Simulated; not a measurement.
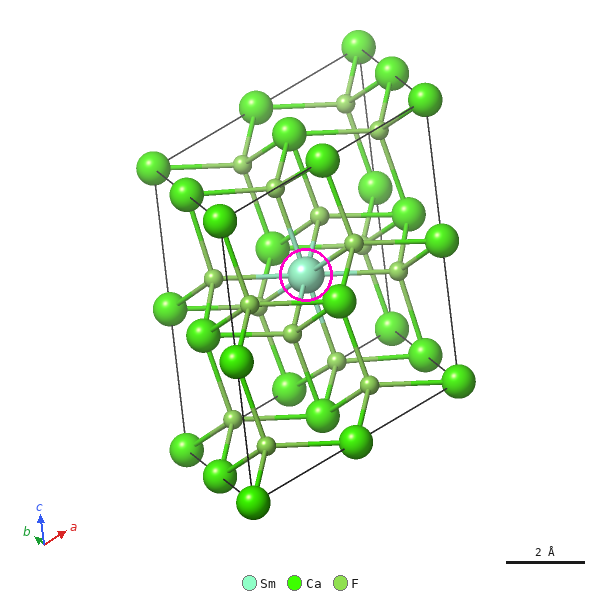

The figure gives a ball-and-stick picture of the atoms, viewed slightly off an axis. The parallelepiped is the supercell. The host is CaF₂, in a cell of 24 sites, and the cell is neutral. A ring marks the defect's site.

> Name the defect and give its surroundings.

Samarium on a calcium site (a substitutional impurity). It is bonded to eight F in a cubic arrangement at about 2.4 Å.

The atoms were relaxed in the host's cell with DFT r2SCAN, scalar-relativistic, plane waves, PAW.

A run of the r2SCAN relaxation behind this (24 atoms in its input) took 34 s (wall time) on 8 threads of Arm Neoverse V1, with a peak memory of 2.2 GiB. The machine was shared, and the program was a development build.
